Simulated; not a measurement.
**Run report: CdTe, band-structure calculation (part 2 of 2)**

CdTe (P6₃mc, 4 atoms in the cell); DFT, r2SCAN, plane waves, PAW, no spin polarisation; cutoff 500 eV, 6×6×4 k-mesh, fixed occupations. The structure derives from a Materials Project entry. The geometry comes from this level: r2SCAN (a point of a series of strains). It belongs to a series of runs on one base structure; here: biaxial_xy strain +1.2%.

File bands.tsv, continued
```
3.423568	-104.813497	-104.813497	-64.966217	-64.966217	-64.966042	-64.966042	-64.966037	-64.966037	-36.626392	-36.626392	-36.626221	-36.626221	-36.625897	-36.625897	-36.617019	-36.617019	-36.617018	-36.617018	-10.738490	-10.738490	-8.311082	-8.311082	-8.302189	-8.302189	-8.184670	-8.184670	-8.180570	-8.180570	-7.704775	-7.704775	-4.000192	-4.000192	-2.263195	-2.263195	-1.006946	-1.006946	3.318467	3.318467	5.427673	5.427673	5.891434
```

File rho_z.tsv
```
# z_ang	rho[e/angstrom^3]
# format = dft-planar-average/11
# lattice	4.691085793	0.000000000	0.000000000
# lattice	-2.345542897	4.062599468	0.000000000
# lattice	0.000000000	0.000000000	7.596296856
# sites	4
# site	48	0.000000000	2.708399645	-0.007070612
# site	48	2.345542897	1.354199823	3.791077816
# site	52	0.000000000	2.708399645	2.855681933
# site	52	2.345542897	1.354199823	6.653830361
0.000000	1.192436e0
0.126605	1.091638e0
0.253210	8.886823e-1
0.379815	6.446293e-1
0.506420	4.208830e-1
0.633025	2.544882e-1
0.759630	1.514084e-1
0.886235	9.645268e-2
1.012840	6.976828e-2
1.139445	5.783941e-2
1.266049	5.428275e-2
1.392654	5.633614e-2
1.519259	6.292112e-2
1.645864	7.391407e-2
1.772469	8.964886e-2
1.899074	1.105608e-1
2.025679	1.383238e-1
2.152284	1.846412e-1
2.278889	2.699661e-1
2.405494	4.033035e-1
2.532099	5.681015e-1
2.658704	7.264252e-1
2.785309	8.364462e-1
2.911914	8.742787e-1
3.038519	8.516497e-1
3.165124	8.154019e-1
3.291729	8.228193e-1
3.418334	9.055259e-1
3.544939	1.042759e0
3.671543	1.164662e0
3.798148	1.192436e0
3.924753	1.091638e0
4.051358	8.886823e-1
4.177963	6.446293e-1
4.304568	4.208830e-1
4.431173	2.544882e-1
4.557778	1.514084e-1
4.684383	9.645268e-2
4.810988	6.976828e-2
4.937593	5.783941e-2
5.064198	5.428275e-2
5.190803	5.633614e-2
5.317408	6.292112e-2
5.444013	7.391407e-2
5.570618	8.964886e-2
5.697223	1.105608e-1
5.823828	1.383238e-1
5.950433	1.846412e-1
6.077037	2.699661e-1
6.203642	4.033035e-1
6.330247	5.681015e-1
6.456852	7.264252e-1
6.583457	8.364462e-1
6.710062	8.742787e-1
6.836667	8.516497e-1
6.963272	8.154019e-1
7.089877	8.228193e-1
7.216482	9.055259e-1
7.343087	1.042759e0
7.469692	1.164662e0
```

File v_z.tsv
```
# z_ang	v_es[eV]	v_tot[eV]
# format = dft-planar-average/11
# xc	r2scan
# density_cutoff_ev	2000
# datasets	Cd=:simpson_from_first_knot:soft:shift=0	Te=:simpson_from_first_knot:soft:shift=0
# lattice	4.691085793	0.000000000	0.000000000
# lattice	-2.345542897	4.062599468	0.000000000
# lattice	0.000000000	0.000000000	7.596296856
# sites	4
# site	48	0.000000000	2.708399645	-0.007070612
# site	48	2.345542897	1.354199823	3.791077816
# site	52	0.000000000	2.708399645	2.855681933
# site	52	2.345542897	1.354199823	6.653830361
0.000000	2.796563e0	-8.580632e0
0.126605	3.716397e0	-7.158343e0
0.253210	4.565968e0	-5.651364e0
0.379815	5.371198e0	-4.078437e0
0.506420	6.195998e0	-2.369074e0
0.633025	7.057709e0	-5.679306e-1
0.759630	7.956248e0	1.196075e0
0.886235	8.829439e0	2.751973e0
1.012840	9.557776e0	3.727770e0
1.139445	1.004705e1	4.291546e0
1.266049	1.032790e1	4.569064e0
1.392654	1.044887e1	4.638906e0
1.519259	1.040386e1	4.513484e0
1.645864	1.017647e1	3.980605e0
1.772469	9.691568e0	3.178240e0
1.899074	8.875389e0	1.936526e0
2.025679	7.918776e0	4.379948e-1
2.152284	7.162323e0	-8.494833e-1
2.278889	6.824365e0	-1.761996e0
2.405494	6.927106e0	-2.218260e0
2.532099	7.315852e0	-2.348446e0
2.658704	7.700103e0	-2.394595e0
2.785309	7.693910e0	-2.806327e0
2.911914	7.041910e0	-3.852572e0
3.038519	5.824548e0	-5.441906e0
3.165124	4.357613e0	-7.226711e0
3.291729	3.012315e0	-8.802719e0
3.418334	2.085170e0	-9.837205e0
3.544939	1.750223e0	-1.014669e1
3.671543	2.038150e0	-9.703521e0
3.798148	2.796563e0	-8.580632e0
3.924753	3.716397e0	-7.158343e0
4.051358	4.565968e0	-5.651364e0
4.177963	5.371198e0	-4.078437e0
4.304568	6.195998e0	-2.369074e0
4.431173	7.057709e0	-5.679306e-1
4.557778	7.956248e0	1.196075e0
4.684383	8.829439e0	2.751973e0
4.810988	9.557776e0	3.727770e0
4.937593	1.004705e1	4.291546e0
5.064198	1.032790e1	4.569064e0
5.190803	1.044887e1	4.638906e0
5.317408	1.040386e1	4.513484e0
5.444013	1.017647e1	3.980605e0
5.570618	9.691568e0	3.178240e0
5.697223	8.875389e0	1.936526e0
5.823828	7.918776e0	4.379948e-1
5.950433	7.162323e0	-8.494833e-1
6.077037	6.824365e0	-1.761996e0
6.203642	6.927106e0	-2.218260e0
6.330247	7.315852e0	-2.348446e0
6.456852	7.700103e0	-2.394595e0
6.583457	7.693910e0	-2.806327e0
6.710062	7.041910e0	-3.852572e0
6.836667	5.824548e0	-5.441906e0
6.963272	4.357613e0	-7.226711e0
7.089877	3.012315e0	-8.802719e0
7.216482	2.085170e0	-9.837205e0
7.343087	1.750223e0	-1.014669e1
7.469692	2.038150e0	-9.703521e0
```

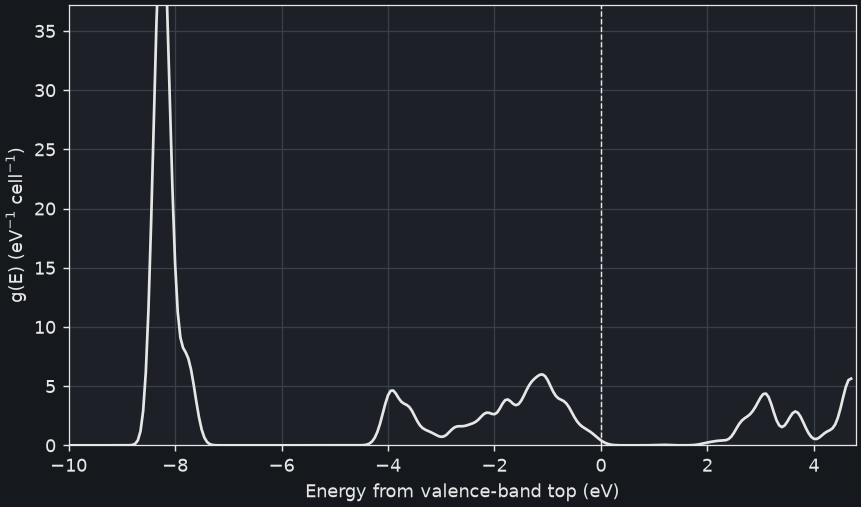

**Figure 1.** Density of states (the curve is built from the levels of the k mesh with Gaussians 0.3 eV wide, which also blur the band edges), with energies from the valence-band top. There is a gap of 1.15 eV on the k-point mesh. Small ripples come from the finite k-point mesh.

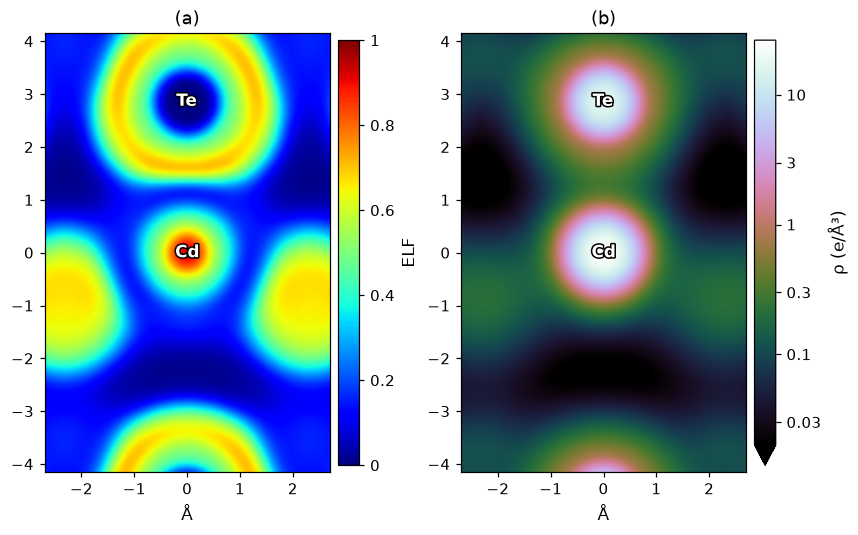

**Figure 2.** (a) ELF; (b) valence charge density (pseudo) on the (010) plane of the conventional cell. The section cuts through Cd and Te sites. Cd–Te (2.86 Å): ρ is about 0.33 e/Å³ halfway; the ELF peaks at about 0.70 in the valence shell of Te, 1.2 Å from its nucleus, and drops to about 0.15 between the two atoms. Away from the nuclei the density in this plane falls to 0.01 e/Å³ at its lowest. The strong features right at Cd lie inside the PAW spheres (semicore, d or f shells) and say nothing about bonding. In a PAW calculation such maps are meaningful between the atoms, not at the nuclei.

The run was set up as follows.

Input
```yaml
crystal:
  lattice:
    - [4.6910857932, 0.0, 0.0]
    - [-2.3455428966, 4.0625994682, 0.0]
    - [0.0, 0.0, 7.5962968561]
  atoms:
    - { symbol: Cd, position: [0.3333333333, 0.6666666667, -0.0009307972] }
    - { symbol: Cd, position: [0.6666666667, 0.3333333333, 0.4990692028] }
    - { symbol: Te, position: [0.3333333333, 0.6666666667, 0.3759307972] }
    - { symbol: Te, position: [0.6666666667, 0.3333333333, 0.8759307972] }
kpoints:
  mp_grid: { grid: [6, 6, 4] }
  band_path:
    path:
      - [0.0, 0.0, 0.0]
      - [0.5, 0.0, 0.0]
      - [0.3333333333, 0.3333333333, 0.0]
      - [0.0, 0.0, 0.5]
      - [0.5, 0.0, 0.5]
      - [0.3333333333, 0.3333333333, 0.5]
    npoints: 1
hamiltonian:
  xc: r2scan
scf:
  occupations: { method: fixed }
  n_extra_bands: 5
output:
  forces: true
  stress: true
  eigenvalues: true
  write_density: true
  write_potential: true
  elf: true
  volumetric_format: npy
```

Command:
```bash
dft run input.yaml --threads 4 --pin off --max-ram 4608MiB --backend cpu --events-out ev --progress --plain --runs-dir out
```

Results in brief

| quantity | value |
| --- | --- |
| outcome | converged |
| space group (tolerance 0.01 Å) | P6₃mc (186) |
| electrons treated | 72 |
| free energy | −30528.2537 eV |
| Fermi energy | 6.363 eV |
| gap on the k-point mesh | 1.15 eV |
| pressure | −0.95 GPa |
| largest force (length of the vector) | under 0.001 eV/Å |
| hardware | 4 threads of Arm Neoverse V1, 24 GiB of memory available, shared host |
| wall time | 9.7 s (CPU time 36 s) |
| peak memory | 0.72 GiB |

Remarks

Spin-orbit coupling is left out, which matters for Te.
